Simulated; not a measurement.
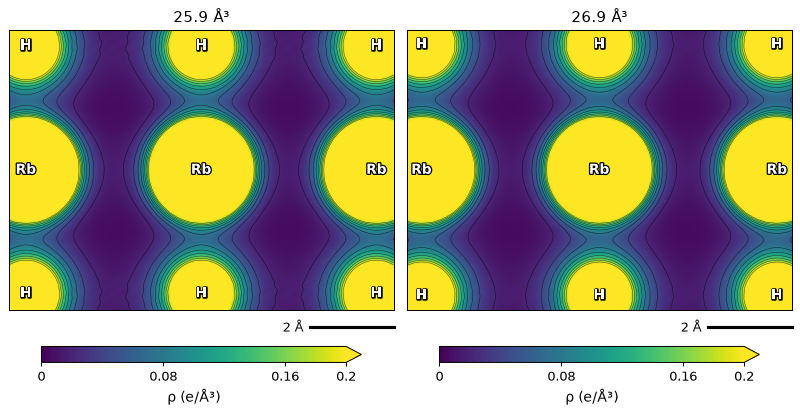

RbH. The valence electron density of cells scaled evenly to different volumes (given per atom above each panel), on the (011̄) plane of each (indices in the axes of the cell below), at one length scale and on one colour scale.

These are results of an electronic-structure code, Kohn-Sham DFT of a periodic cell, HSE06, built-in PAW, not measurements.

In a PAW calculation such maps are meaningful between the atoms, not at the nuclei.

The largest cell:

```
Rb H
1.0
     0.00000    2.99824    2.99824
     2.99824    0.00000    2.99824
     2.99824    2.99824    0.00000
Rb H
1 1
Direct
  0.00000 0.00000 0.00000
  0.50000 0.50000 0.50000
```

| volume (Å³/atom) | Rb–H contact in the plane (Å) | ρ at its midpoint (e/Å³) | pressure (GPa) | gap on the mesh (eV) | 
| --- | --- | --- | --- | --- |
| 25.85 | 2.957 | 0.090 | 0.7 | 3.89 | 
| 26.40 | 2.978 | ? | ? | ? | 
| 26.95 | 2.998 | 0.083 | 0.2 | 3.91 | 

What values belong in the row with question marks?

Over the known rows ln ρ falls by 1.97 per Å of Rb–H distance (the line through the two), which gives 0.086 e/Å³ at 2.978 Å; the calculation gives 0.086 e/Å³. For the pressure, a straight line in volume between the neighbouring rows gives 0.5 GPa; the calculation gives 0.4. For the gap on the mesh, a straight line in volume between the neighbouring rows gives 3.90 eV; the calculation gives 3.90.

Time and hardware: 3 timed runs behind this (HSE06 single point; inputs of 2 atoms) took 23 to 31 s of wall time each, on one NVIDIA H100 GPU, with 2 threads of AMD EPYC 7R13 (Zen 3). The hosts were shared, and the program was a development build.
